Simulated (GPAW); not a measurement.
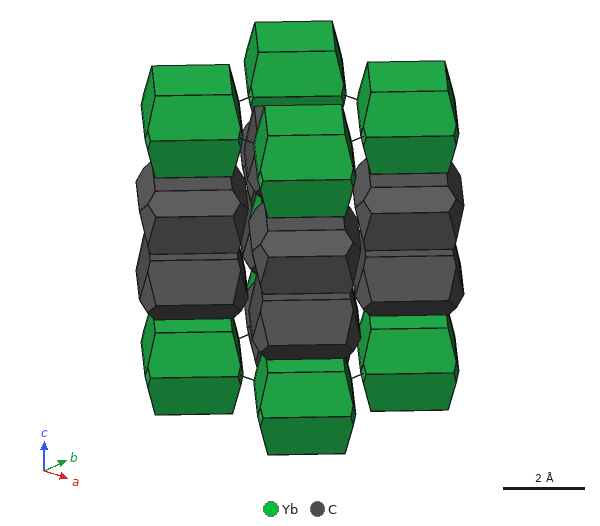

Computed Voronoi cells of the atoms in the unit cell of YbC₂ (space group I4/mmm (No. 139), a = 3.816 Å, b = 3.816 Å, c = 6.428 Å, α = 90.00°, β = 90.00°, γ = 90.00°), coloured by the element inside, shrunk a little to part them. Source: a cell listed in the Materials Project, as set up for an electronic-structure calculation.

```
site  Wyckoff       x       y       z
  Yb       2a  0.0000  0.0000  0.0000
   C       4e  0.0000  0.0000  0.4019
```

**Rank the elements by the mean volume of their Voronoi cells.**

Yb: 16.8 Å³ per atom, 36 % of the volume; C: 15.0 Å³ per atom, 64 % of the volume. The partition uses no radii, so it reflects positions alone and not ionic sizes.

**What shape is the cell of C?**

Topologically a truncated octahedron, as in the body-centred cubic structure; index ⟨0,6,0,8⟩, 14 faces.

Time and hardware: the PBE single point behind this (3 atoms in its input) took 10 min of wall time on one thread of Arm Neoverse V1. The host was shared, so the time is rough.
